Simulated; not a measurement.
System: GaN, space group P6_3mc (No. 186).

Input of the run:
```
crystal:
  lattice:
    - [3.18, 0.0, 0.0]
    - [-1.59, 2.753960784, 0.0]
    - [0.0, 0.0, 5.166]
  atoms:
    - { symbol: Ga, position: [0.6666666667, 0.3333333333, 0.5] }
    - { symbol: Ga, position: [0.3333333333, 0.6666666667, 0.0] }
    - { symbol: "N", position: [0.6666666667, 0.3333333333, 0.875] }
    - { symbol: "N", position: [0.3333333333, 0.6666666667, 0.375] }
hamiltonian:
  xc: pbesol
  pseudopotentials: { kind: paw }
kpoints:
  mp_grid: { grid: [10, 10, 5] }
scf:
  occupations: { method: fixed }
output:
  eigenvalues: true
dielectric:
  method: response
```

Command:
```bash
dft run input.yaml --threads 2 --pin off --max-ram 5632MiB --backend cpu --events-out ev --progress --plain --runs-dir out
```

Calculation: Born effective charges by linear response at the zone centre, in units of the proton charge, Cartesian axes of the given cell; plane-wave DFT, no spin polarisation. Level: PBEsol.

| setting | value |
| --- | --- |
| k mesh | 10×10×5 |
| occupations | fixed |
| potentials | built-in PAW |
| wave cutoff | 420 eV |
| density cutoff | 1680 eV |
| program settings | xc grid level 2, xc grid task field_response |

Predict the mean Born effective charge of each atom. The cases: Ga 1; Ga 2; N 1; N 2.

All are equal in size, 2.65 e, and the charges add up to 0.00 e. The diagonal components of each atom differ by at most 0.13 e.

```csv
atom,mean Born effective charge (e),Born charge xx (e),Born charge zz (e)
Ga 1,2.653,2.609,2.741
Ga 2,2.653,2.609,2.741
N 1,-2.653,-2.609,-2.741
N 2,-2.653,-2.609,-2.741
```

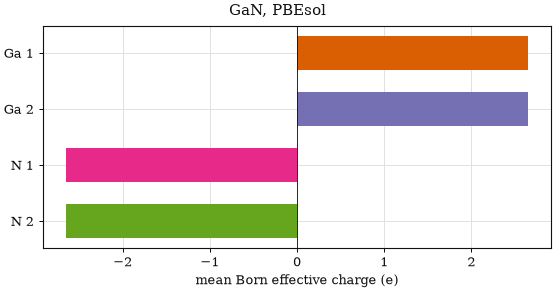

Time and hardware: the run behind this (4 atoms in its input) needed 2.3 min of wall time on 2 threads of Intel Xeon at 2.5 GHz (Skylake/Cascade Lake), with a peak memory of 0.91 GiB. The host was shared with other jobs. The program was a development build.
